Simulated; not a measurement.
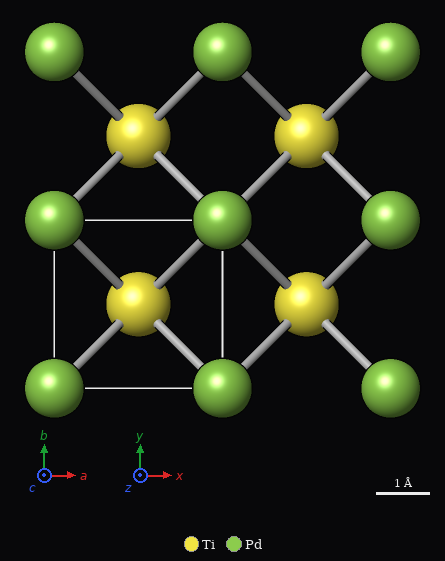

Energy scan for a crystal of TiPd (Pm-3m), in which the cell is strained along x and oppositely along y, with the atoms kept at their fractional coordinates. x, y and z are the Cartesian axes of the input. The picture shows the reference cell. The picture is a ball-and-stick view of the cell of the calculation, repeated 2 × 2 × 2 with one cell outlined, seen along the c axis.

Theory: DFT PBEsol, scalar-relativistic, plane waves, PAW. Settings: plane-wave cutoff 420 eV; k-point mesh 16 × 16 × 16; occupations gaussian; smearing width 0.15 eV; no spin polarisation. Energies (free energies at the smearing named) are counted from the cell as listed in its source, which wasn't relaxed.

```xyz
2
Lattice="3.1800 0.0000 0.0000 0.0000 3.1800 0.0000 0.0000 0.0000 3.1800" Properties=species:S:1:pos:R:3 pbc="T T T"
Ti    1.5900    1.5900    1.5900
Pd    0.0000    0.0000    0.0000
```

Give the energy at each point (the strain: −0.1000, −0.0750, −0.0500, −0.0250, 0.0000, 0.0125, 0.0250, 0.0375, 0.0500, 0.0625, 0.0750, 0.0875, 0.1000).

| strain | E − E(ref) (meV/atom) |
| --- | --- |
| −0.1000 | −34.0 |
| −0.0750 | −21.0 |
| −0.0500 | −9.4 |
| −0.0250 | −2.7 |
| 0.0000 | 0.0 |
| 0.0125 | −0.7 |
| 0.0250 | −2.7 |
| 0.0375 | −5.5 |
| 0.0500 | −9.4 |
| 0.0625 | −14.6 |
| 0.0750 | −21.0 |
| 0.0875 | −27.7 |
| 0.1000 | −34.0 |

Points that are alike by symmetry were computed once.

The lowest computed point lies at the strain −0.10 and 0.10 (by symmetry) (−34.0 meV/atom). A local maximum lies at 0.00 (0.0 meV/atom). The energy is still falling at the end of the range, so the minimum along this coordinate lies there or beyond. The unrelaxed reference is under a pressure of −6.9 GPa. The distortion takes the space group from Pm-3m to Pmmm. At the strain −0.10 the cell of the drawing goes a 3.180 → 2.862 Å, b 3.180 → 3.498 Å.

The computed profile (hollow markers are points alike by symmetry):

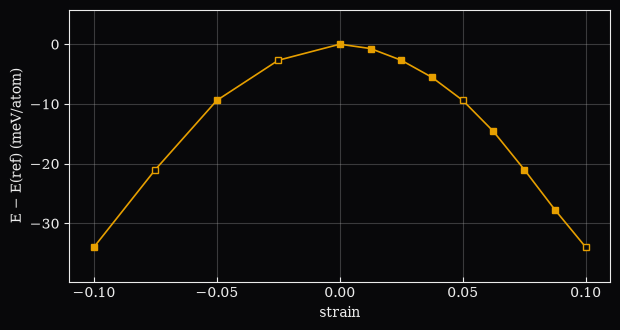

Cost: 9 of the runs behind this (PBEsol single point; inputs of 2 atoms) took 7.8 to 31 s of wall time each (median 29 s), on one thread of Arm Neoverse V1. Launch command: `dft run input.yaml --threads 1 --pin off --max-ram 2560MiB --backend cpu --events-out ev --progress --plain --runs-dir out`. The hosts were shared, and the program was a development build.
